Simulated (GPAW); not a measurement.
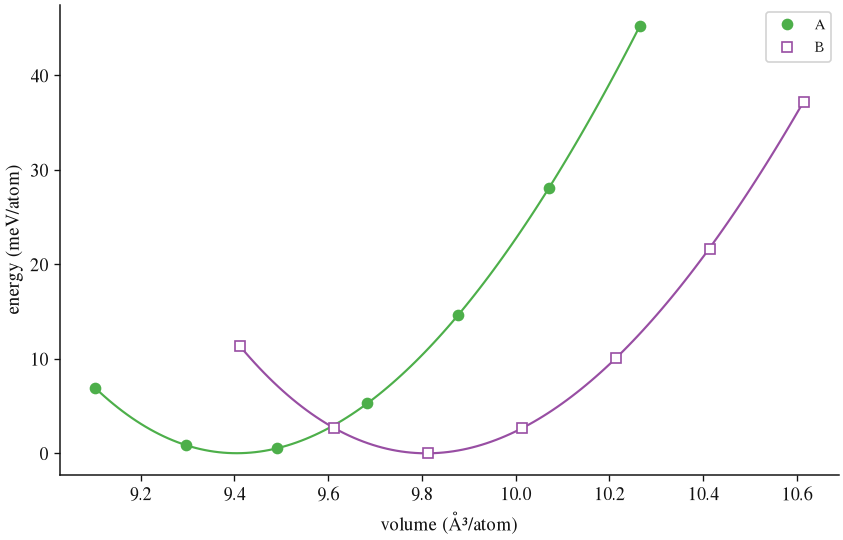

The figure compares two calculations of the energy against volume, each curve from its own zero. The first is for CoO, space group Fm-3m (No. 225).

The cell holds 2 atoms.

Computed with GPAW 26.7.0: PAW DFT in plane waves, on a grid or in atomic orbitals, collinear spins; energies at scaled volumes of the given cell, shape and fractions fixed, counted from the fit's minimum, third-order Birch-Murnaghan fit. Level: r2SCAN, collinear spin.

k mesh 11×11×11; occupations Fermi–Dirac; smearing width 0.05 eV; potentials GPAW PAW data sets (gpaw data 1.2.1); wave cutoff 800 eV; program settings basis pw.

In the second, Co is replaced by Fe on all its sites, which gives FeO in the same structure.

**Which of A and B is the second calculation, and what did the change do?**

B. The equilibrium volume rises from 9.40 to 9.81 Å³/atom (+4.4 %) and the bulk modulus falls from 216 to 209 GPa (−3.2 %).

For both, limits of the calculation: the fit and the printed pressures may not fully agree, or the minimum may lie near the end of the range.

V0 and the bulk modulus come from third-order Birch–Murnaghan fits.

Timing: of two timed runs behind this (r2SCAN equation of state; inputs of 2 atoms), the shorter took 2.6 min of wall time and the longer 4.2 min, on 4 MPI ranks of Arm Neoverse V1 or Arm Neoverse V2. The hosts were shared with other jobs, which can slow a run.
